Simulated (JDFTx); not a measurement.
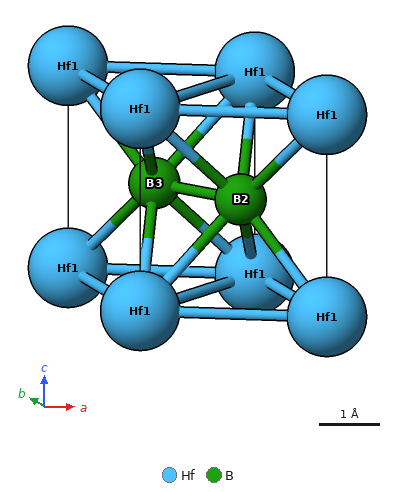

*The starting structure (ball-and-stick view of the cell of the calculation, seen slightly off an axis; atoms are numbered from 1 in the order of the input). An atom can appear more than once, as a periodic image.*

Near neighbours in the periodic cell (some may lie outside the picture): Hf has 12 B at 2.51 Å and 6 Hf at 3.14 Å; B has 3 B at 1.81 Å and 6 Hf at 2.51 Å.

## Geometry relaxation, with input and output: HfB$_{2}$ (part 1 of 2)

System: HfB$_{2}$ (P6/mmm, 3 atoms in the cell).
Method: Kohn-Sham DFT of a periodic cell, PBE with D3, PseudoDojo-SR-PBE-0.5-standard, no spin polarisation (JDFTx 1.7.0 (patched build)).

The structure derives from an entry of the Crystallography Open Database.

The input:
```
lattice Hexagonal 5.9337400313 6.5762469137
coords-type Lattice
ion Hf     0.0000000000     0.0000000000     0.0000000000 1
ion B      0.6666666667     0.3333333333     0.5000000000 1
ion B      0.3333333333     0.6666666667     0.5000000000 1

ion-species pseudo/Hf.upf
ion-species pseudo/B.upf
elec-cutoff 38 304
elec-ex-corr gga-PBE
van-der-waals D3
kpoint-folding 10 10 8
elec-smearing Fermi 0.0018374661
elec-n-bands 15
electronic-SCF nIterations 100 energyDiffThreshold 1e-09
electronic-minimize nIterations 30 energyDiffThreshold 1e-7
forces-output-coords Cartesian
lattice-minimize nIterations 40 energyDiffThreshold 1e-6

dump-name run.$VAR
dump End Ecomponents EigStats BandEigs Kpoints Forces Stress ElecDensity Dtot KEdensity
```

Run on 1 thread of Arm Neoverse V1, 24 GiB of memory available, shared host.

Launched with:
```bash
jdftx -c 1 -i HfB2.in -o HfB2.out
```

The program's output:
```
*************** JDFTx 1.7.0 (patched build) ***************

Input parsed successfully to the following command list (including defaults):
[... the input with its defaults ...]

---------- Setting up symmetries ----------

Found 24 point-group symmetries of the bravais lattice
Found 24 space-group symmetries with basis
Applied RMS atom displacement 2.79719e-10 bohrs to make symmetries exact.

---------- Initializing the Grid ----------
R =
[      5.93374     -2.96687            0  ]
[            0      5.13877            0  ]
[            0            0      6.57625  ]
unit cell volume = 200.524
G =
[    1.05889   0.611351         -0  ]
[          0     1.2227          0  ]
[          0         -0   0.955436  ]
Minimum fftbox size, Smin = [  48  48  52  ]
Chosen fftbox size, S = [  48  48  54  ]

---------- Initializing tighter grid for wavefunction operations ----------
R =
[      5.93374     -2.96687            0  ]
[            0      5.13877            0  ]
[            0            0      6.57625  ]
unit cell volume = 200.524
G =
[    1.05889   0.611351         -0  ]
[          0     1.2227          0  ]
[          0         -0   0.955436  ]
Minimum fftbox size, Smin = [  36  36  40  ]
Chosen fftbox size, S = [  36  36  40  ]

---------- Exchange Correlation functional ----------
Initalized PBE GGA exchange.
Initalized PBE GGA correlation.

---------- Setting up pseudopotentials ----------
Width of ionic core gaussian charges (only for fluid interactions / plotting) set to 0

Reading pseudopotential file 'pseudo/Hf.upf':
  'Hf' pseudopotential, 'PBE' functional
  Generated using ONCVPSP code by D. R. Hamann
  12 valence electrons, 4 orbitals, 8 projectors, 1001 radial grid points, with lMax = 3
    5S    l: 0   occupation:  2.0   eigenvalue: -2.462799
    5P    l: 1   occupation:  6.0   eigenvalue: -1.307320
    5D    l: 2   occupation:  2.0   eigenvalue: -0.098817
    6S    l: 0   occupation:  2.0   eigenvalue: -0.187732
  Core radius for overlap checks: 2.38 bohrs.

Reading pseudopotential file 'pseudo/B.upf':
  'B' pseudopotential, 'PBE' functional
  Generated using ONCVPSP code by D. R. Hamann
  3 valence electrons, 2 orbitals, 4 projectors, 1001 radial grid points, with lMax = 1
    2S    l: 0   occupation:  2.0   eigenvalue: -0.347027
    2P    l: 1   occupation:  1.0   eigenvalue: -0.132548
  Core radius for overlap checks: 1.18 bohrs.

Initialized 2 species with 3 total atoms.

Folded 1 k-points by 10x10x8 to 800 k-points.

---------- Setting up k-points, bands, fillings ----------
Reduced to 70 k-points under symmetry.
Computing the number of bands and number of electrons
Calculating initial fillings.
nElectrons:  18.000000   nBands: 15   nStates: 70

----- Setting up reduced wavefunction bases (one per k-point) -----
average nbasis = 2243.236 , ideal nbasis = 2243.547

Initializing DFT-D3 calculator:
	Parameters set for gga-PBE functional
	s6:  1.000  s_r6:  1.217
	s8:  0.722  s_r8:  1.000
	Per-atom parameters loaded for:
	Hf:  sqrtQ[a0]:  8.207  Rcov[a0]:  2.589  CN: [ 0.00 1.93 3.88 ]
	 B:  sqrtQ[a0]:  3.644  Rcov[a0]:  1.455  CN: [ 0.00 0.97 1.94 2.91 4.59 ]

---------- Setting up ewald sum ----------
Optimum gaussian width for ewald sums = 1.944368 bohr.
Real space sum over 1089 unit cells with max indices [  5  5  4  ]
Reciprocal space sum over 2535 terms with max indices [  6  6  7  ]

Computing DFT-D3 correction:
# coordination-number Hf 18.309
# coordination-number B 8.182 8.182
# diagonal-C6 Hf 420.98
# diagonal-C6 B 28.03 28.03
EvdW_6 =   -0.011400
EvdW_8 =   -0.017147

---------- Allocating electronic variables ----------
Initializing wave functions:  linear combination of atomic orbitals
Hf pseudo-atom occupations:   s ( 2 2 )  p ( 6 )  d ( 2 )
B pseudo-atom occupations:   s ( 2 )  p ( 1 )
	FillingsUpdate:  mu: +0.594199681  nElectrons: 18.000000
LCAOMinimize: Iter:   0  F: -55.8214650963954071  |grad|_K:  2.886e-03  alpha:  1.000e+00
	FillingsUpdate:  mu: +0.612855703  nElectrons: 18.000000
LCAOMinimize: Iter:   1  F: -55.8675744692902043  |grad|_K:  4.775e-04  alpha:  3.717e-01  linmin: -3.562e-01  cgtest:  9.442e-01
LCAOMinimize: Encountered beta<0, resetting CG.
[... 6 lines of inner loops ...]
LCAOMinimize: Iter:   4  F: -55.8688609228929707  |grad|_K:  1.446e-06  alpha:  4.368e-01  linmin:  3.953e-04  cgtest: -1.073e-03
	FillingsUpdate:  mu: +0.616710359  nElectrons: 18.000000
LCAOMinimize: Iter:   5  F: -55.8688609459412220  |grad|_K:  1.023e-07  alpha:  8.726e-01  linmin: -2.068e-04  cgtest:  3.075e-03
LCAOMinimize: Converged (|Delta F|<1.000000e-06 for 2 iters).

--------- Lattice Minimization ---------

Computing DFT-D3 correction:
# coordination-number Hf 18.309
# coordination-number B 8.182 8.182
# diagonal-C6 Hf 420.98
# diagonal-C6 B 28.03 28.03
EvdW_6 =   -0.011400
EvdW_8 =   -0.017147

-------- Electronic minimization -----------
Will mix electronic density at each iteration.
	FillingsUpdate:  mu: +0.616710359  nElectrons: 18.000000
	FillingsUpdate:  mu: +0.605090308  nElectrons: 18.000000
SCF: Cycle:  0   F: -55.915415330420068   dF: -4.655e-02   |Residual|: 2.154e-02   |deigs|: 1.936e-02
	FillingsUpdate:  mu: +0.604245215  nElectrons: 18.000000
SCF: Cycle:  1   F: -55.916023335249172   dF: -6.080e-04   |Residual|: 1.210e-02   |deigs|: 2.870e-03
	FillingsUpdate:  mu: +0.603665605  nElectrons: 18.000000
SCF: Cycle:  2   F: -55.916076906218628   dF: -5.357e-05   |Residual|: 1.176e-03   |deigs|: 1.591e-03
	FillingsUpdate:  mu: +0.603758029  nElectrons: 18.000000
SCF: Cycle:  3   F: -55.916082449576521   dF: -5.543e-06   |Residual|: 5.091e-04   |deigs|: 3.323e-04
	FillingsUpdate:  mu: +0.603758560  nElectrons: 18.000000
SCF: Cycle:  4   F: -55.916083463351860   dF: -1.014e-06   |Residual|: 1.616e-04   |deigs|: 9.572e-05
	FillingsUpdate:  mu: +0.603759808  nElectrons: 18.000000
SCF: Cycle:  5   F: -55.916083916624252   dF: -4.533e-07   |Residual|: 7.324e-05   |deigs|: 7.572e-05
	FillingsUpdate:  mu: +0.603759843  nElectrons: 18.000000
SCF: Cycle:  6   F: -55.916084040763444   dF: -1.241e-07   |Residual|: 2.307e-05   |deigs|: 5.706e-05
	FillingsUpdate:  mu: +0.603759719  nElectrons: 18.000000
SCF: Cycle:  7   F: -55.916084102052139   dF: -6.129e-08   |Residual|: 7.928e-06   |deigs|: 8.342e-05
	FillingsUpdate:  mu: +0.603759831  nElectrons: 18.000000
SCF: Cycle:  8   F: -55.916084115263040   dF: -1.321e-08   |Residual|: 2.912e-06   |deigs|: 4.545e-05
	FillingsUpdate:  mu: +0.603759772  nElectrons: 18.000000
SCF: Cycle:  9   F: -55.916084122017843   dF: -6.755e-09   |Residual|: 3.561e-06   |deigs|: 4.313e-05
	FillingsUpdate:  mu: +0.603759767  nElectrons: 18.000000
SCF: Cycle: 10   F: -55.916084123646563   dF: -1.629e-09   |Residual|: 5.498e-06   |deigs|: 3.241e-05
	FillingsUpdate:  mu: +0.603759763  nElectrons: 18.000000
SCF: Cycle: 11   F: -55.916084124467531   dF: -8.210e-10   |Residual|: 5.231e-06   |deigs|: 3.618e-05
	FillingsUpdate:  mu: +0.603759782  nElectrons: 18.000000
SCF: Cycle: 12   F: -55.916084124690563   dF: -2.230e-10   |Residual|: 3.928e-06   |deigs|: 2.641e-05
SCF: Converged (|Delta E|<1.000000e-09 for 2 iters).

Setting wave functions to eigenvectors of Hamiltonian

Computing DFT-D3 correction:
# coordination-number Hf 18.309
# coordination-number B 8.182 8.182
# diagonal-C6 Hf 420.98
# diagonal-C6 B 28.03 28.03
EvdW_6 =   -0.011400
EvdW_8 =   -0.017147
# Lattice vectors:
R =
[      5.93374     -2.96687            0  ]
[            0      5.13877            0  ]
[            0            0      6.57625  ]
unit cell volume = 200.524

# Strain tensor in Cartesian coordinates:
[            0            0            0  ]
[            0            0            0  ]
[            0            0            0  ]

# Stress tensor in Cartesian coordinates [Eh/a0^3]:
[  0.000100986            0            0  ]
[            0  0.000100986            0  ]
[            0            0  4.33346e-05  ]

# Ionic positions in lattice coordinates:
ion Hf   0.000000000000000   0.000000000000000   0.000000000000000 1
ion B   0.666666666666667   0.333333333333333   0.500000000000000 1
ion B   0.333333333333333   0.666666666666667   0.500000000000000 1

# Forces in Cartesian coordinates:
force Hf  -0.000000000000000  -0.000000000000000   0.000000000000000 1
force B   0.000000000000000  -0.000000000000000   0.000000000000000 1
force B  -0.000000000000000  -0.000000000000000   0.000000000000000 1

# Energy components:
   Eewald =      -48.8499196946702767
       EH =        6.4903361383315117
     Eloc =      -24.7280866822411838
      Enl =        2.7717453906165481
     EvdW =       -0.0285476696058468
      Exc =      -16.8368176363679929
 Exc_core =        6.5182819864784136
       KE =       18.7470194109396502
-------------------------------------
     Etot =      -55.9159887565191767
       TS =        0.0000953681713861
-------------------------------------
        F =      -55.9160841246905633

LatticeMinimize: Iter:   0  F: -55.916084124690563  |grad|_K:  5.113e-03

#--- Lowdin population analysis ---
# oxidation-state Hf +0.669
# oxidation-state B -0.321 -0.321

Computing DFT-D3 correction:
# coordination-number Hf 18.327
# coordination-number B 8.190 8.190
# diagonal-C6 Hf 420.98
# diagonal-C6 B 28.03 28.03
EvdW_6 =   -0.011417
EvdW_8 =   -0.017172

-------- Electronic minimization -----------
Will mix electronic density at each iteration.
	FillingsUpdate:  mu: +0.603759782  nElectrons: 18.000000
	FillingsUpdate:  mu: +0.604629766  nElectrons: 18.000000
SCF: Cycle:  0   F: -55.916108230952723   dF: -1.818e-06   |Residual|: 1.534e-04   |deigs|: 2.308e-05
	FillingsUpdate:  mu: +0.604620563  nElectrons: 18.000000
SCF: Cycle:  1   F: -55.916108301951311   dF: -7.100e-08   |Residual|: 6.078e-05   |deigs|: 3.738e-05
	FillingsUpdate:  mu: +0.604617217  nElectrons: 18.000000
SCF: Cycle:  2   F: -55.916108312046028   dF: -1.009e-08   |Residual|: 1.416e-05   |deigs|: 2.358e-05
	FillingsUpdate:  mu: +0.604618079  nElectrons: 18.000000
SCF: Cycle:  3   F: -55.916108313712940   dF: -1.667e-09   |Residual|: 6.730e-06   |deigs|: 1.825e-05
	FillingsUpdate:  mu: +0.604618239  nElectrons: 18.000000
SCF: Cycle:  4   F: -55.916108314280564   dF: -5.676e-10   |Residual|: 3.672e-06   |deigs|: 2.088e-05
	FillingsUpdate:  mu: +0.604618663  nElectrons: 18.000000
SCF: Cycle:  5   F: -55.916108314459699   dF: -1.791e-10   |Residual|: 1.455e-06   |deigs|: 3.711e-05
SCF: Converged (|Delta E|<1.000000e-09 for 2 iters).

Setting wave functions to eigenvectors of Hamiltonian

Computing DFT-D3 correction:
# coordination-number Hf 18.327
# coordination-number B 8.190 8.190
# diagonal-C6 Hf 420.98
# diagonal-C6 B 28.03 28.03
EvdW_6 =   -0.011417
EvdW_8 =   -0.017172
# Lattice vectors:
R =
[      5.93023     -2.96512            0  ]
[            0      5.13573            0  ]
[            0            0      6.57458  ]
unit cell volume = 200.236

# Strain tensor in Cartesian coordinates:
[ -0.000591085            0            0  ]
[            0 -0.000591085            0  ]
[            0            0 -0.000253644  ]

# Stress tensor in Cartesian coordinates [Eh/a0^3]:
[  8.64719e-05            0            0  ]
[            0  8.64719e-05            0  ]
[            0            0  3.42267e-05  ]

# Ionic positions in lattice coordinates:
ion Hf  -0.000000000000000  -0.000000000000000   0.000000000000000 1
ion B   0.666666666666667   0.333333333333333   0.500000000000000 1
ion B   0.333333333333333   0.666666666666667   0.500000000000000 1

# Forces in Cartesian coordinates:
force Hf  -0.000000000000000   0.000000000000000   0.000000000000000 1
force B   0.000000000000000  -0.000000000000000   0.000000000000000 1
force B  -0.000000000000000  -0.000000000000000   0.000000000000000 1

# Energy components:
   Eewald =      -48.8732030762109773
       EH =        6.4835351847568488
     Eloc =      -24.7017117408512092
      Enl =        2.7716800613633099
     EvdW =       -0.0285886448230532
      Exc =      -16.8386452803621225
 Exc_core =        6.5182819957674640
       KE =       18.7526382877325517
-------------------------------------
     Etot =      -55.9160132126271918
       TS =        0.0000951018325067
-------------------------------------
        F =      -55.9161083144596986

LatticeMinimize: Iter:   1  F: -55.916108314459699  |grad|_K:  4.344e-03  alpha:  1.000e+00  linmin: -9.998e-01

#--- Lowdin population analysis ---
# oxidation-state Hf +0.668
# oxidation-state B -0.320 -0.320

Computing DFT-D3 correction:
# coordination-number Hf 18.418
# coordination-number B 8.232 8.232
# diagonal-C6 Hf 420.98
# diagonal-C6 B 28.03 28.03
EvdW_6 =   -0.011503
EvdW_8 =   -0.017306

-------- Electronic minimization -----------
Will mix electronic density at each iteration.
	FillingsUpdate:  mu: +0.604618663  nElectrons: 18.000000
	FillingsUpdate:  mu: +0.609297055  nElectrons: 18.000000
SCF: Cycle:  0   F: -55.916169592982314   dF: -5.430e-05   |Residual|: 8.707e-04   |deigs|: 5.983e-05
	FillingsUpdate:  mu: +0.609247338  nElectrons: 18.000000
SCF: Cycle:  1   F: -55.916171021367973   dF: -1.428e-06   |Residual|: 3.244e-04   |deigs|: 1.774e-04
	FillingsUpdate:  mu: +0.609230999  nElectrons: 18.000000
SCF: Cycle:  2   F: -55.916171161860717   dF: -1.405e-07   |Residual|: 6.978e-05   |deigs|: 8.296e-05
	FillingsUpdate:  mu: +0.609236152  nElectrons: 18.000000
SCF: Cycle:  3   F: -55.916171180224751   dF: -1.836e-08   |Residual|: 2.581e-05   |deigs|: 3.776e-05
	FillingsUpdate:  mu: +0.609236934  nElectrons: 18.000000
SCF: Cycle:  4   F: -55.916171185168217   dF: -4.943e-09   |Residual|: 9.894e-06   |deigs|: 3.459e-05
	FillingsUpdate:  mu: +0.609237548  nElectrons: 18.000000
SCF: Cycle:  5   F: -55.916171187139405   dF: -1.971e-09   |Residual|: 3.727e-06   |deigs|: 4.811e-05
	FillingsUpdate:  mu: +0.609237904  nElectrons: 18.000000
SCF: Cycle:  6   F: -55.916171187666478   dF: -5.271e-10   |Residual|: 1.687e-06   |deigs|: 5.520e-05
	FillingsUpdate:  mu: +0.609237987  nElectrons: 18.000000
SCF: Cycle:  7   F: -55.916171187901952   dF: -2.355e-10   |Residual|: 7.601e-07   |deigs|: 2.908e-04
SCF: Converged (|Delta E|<1.000000e-09 for 2 iters).

Setting wave functions to eigenvectors of Hamiltonian

Computing DFT-D3 correction:
# coordination-number Hf 18.418
# coordination-number B 8.232 8.232
# diagonal-C6 Hf 420.98
# diagonal-C6 B 28.03 28.03
EvdW_6 =   -0.011503
EvdW_8 =   -0.017306
# Lattice vectors:
R =
[      5.91114     -2.95557            0  ]
[            0       5.1192            0  ]
[            0            0      6.56634  ]
unit cell volume = 198.699

# Strain tensor in Cartesian coordinates:
[  -0.00380888            0            0  ]
[            0  -0.00380888            0  ]
[            0            0  -0.00150666  ]
```
